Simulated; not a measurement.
```xyz
4
Lattice="3.5231 0.0000 0.0000 0.0000 3.5231 0.0000 0.0000 0.0000 3.5231" Properties=species:S:1:pos:R:3 pbc="T T T"
Ni    1.7615    1.7615    0.0000
Ni    1.7615    0.0000    1.7615
Ni    0.0000    1.7615    1.7615
Al    0.0000    0.0000    0.0000
```

Space group Pm-3m; a structure from a database of computed crystals, not necessarily the ambient phase; computed pressure about 7 GPa in this cell; spin-polarised.

All numbers below come from Kohn-Sham DFT of a periodic cell, PBE, built-in PAW.

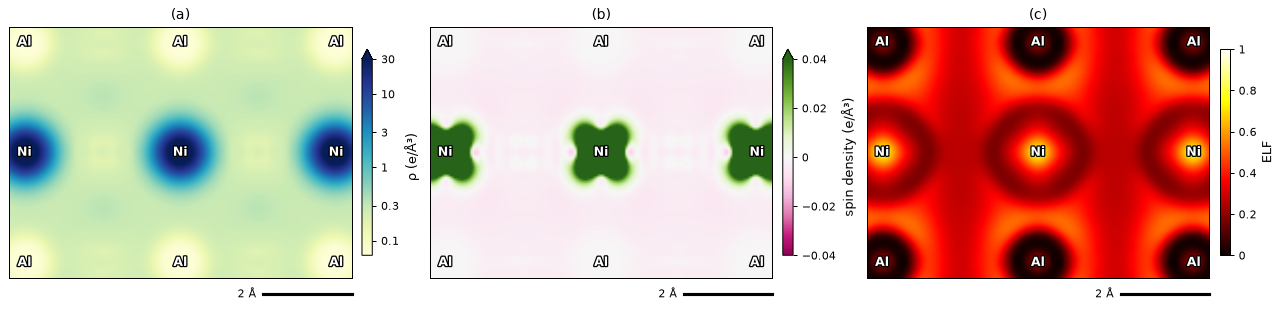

AlNi₃. (a) valence charge density (pseudo); (b) spin density (up minus down); (c) ELF on the (101) plane of the conventional cell.

The density is the valence pseudo-density of a PAW calculation; it isn't the true density close to the nuclei.

Question: Describe what can be read from this map.

Answer: Atoms in the plane: Ni and Al. Al–Ni (2.49 Å): the density is about 0.3 e/Å³ at the midpoint; the ELF is about 0.35 at the midpoint. Between the atoms the lowest density in this plane is 0.17 e/Å³. The features right at Ni lie inside the PAW spheres, where the map follows smoothed inner orbitals and isn't to be read closely. The spin density sits on Ni: +0.3 μB (×3) in one cell of 4 atoms: parallel moments (a ferromagnetic arrangement) in this solution. The cell of the calculation (4 atoms) carries 0.8 μB of net spin moment.

Run time: the PBE single point behind this (4 atoms in its input) took 4.1 s on 2 threads of Intel Xeon 6975P-C (Granite Rapids), with a peak memory of 0.49 GiB. Launch command: `dft run input.yaml --threads 2 --pin off --max-ram 5632MiB --backend cpu --events-out ev --progress --plain --runs-dir out`. The host was shared, so the time is rough. The program was a development build.
